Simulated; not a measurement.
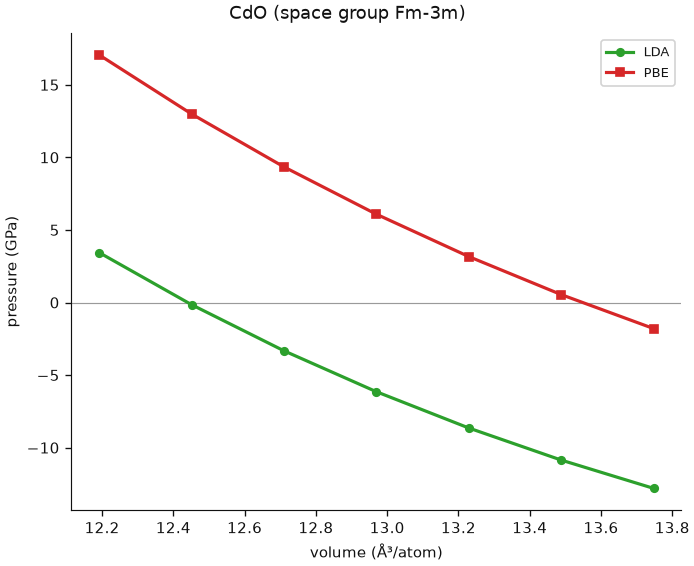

The figure shows the pressure against volume, with one curve for each functional, for CdO (space group Fm-3m).

Computed with an electronic-structure code: plane-wave DFT, no spin polarisation; energies at scaled volumes of the given cell, shape and fractions fixed, counted from the fit's minimum, third-order Birch-Murnaghan fit. All runs: no spin polarisation.

| setting | value |
| --- | --- |
| k mesh | 10×10×10 |
| occupations | Fermi–Dirac |
| smearing width | 0.05 eV |
| potentials | built-in PAW |
| wave cutoff | 420 eV |
| density cutoff | 1680 eV |

Tabulate the plotted points.

LDA:
| volume (Å³/atom) | pressure (GPa) |
| --- | --- |
| 12.19 | 3.45 |
| 12.45 | −0.14 |
| 12.71 | −3.32 |
| 12.97 | −6.14 |
| 13.23 | −8.64 |
| 13.49 | −10.85 |
| 13.75 | −12.80 |

PBE:
| volume (Å³/atom) | pressure (GPa) |
| --- | --- |
| 12.19 | 17.07 |
| 12.45 | 13.00 |
| 12.71 | 9.35 |
| 12.97 | 6.09 |
| 13.23 | 3.17 |
| 13.49 | 0.55 |
| 13.75 | −1.79 |

Timing: 16 timed runs behind this (inputs of 2 atoms) needed 0.88 to 7.8 s of wall time each (median 1.2 s), on one thread of Intel Xeon at 2.3 GHz. Of these: PBE single point (7 runs), 0.89 to 1.7 s each; PBE equation of state, 7.8 s. This isn't a like-for-like benchmark. The hosts were shared, and the program was a development build.
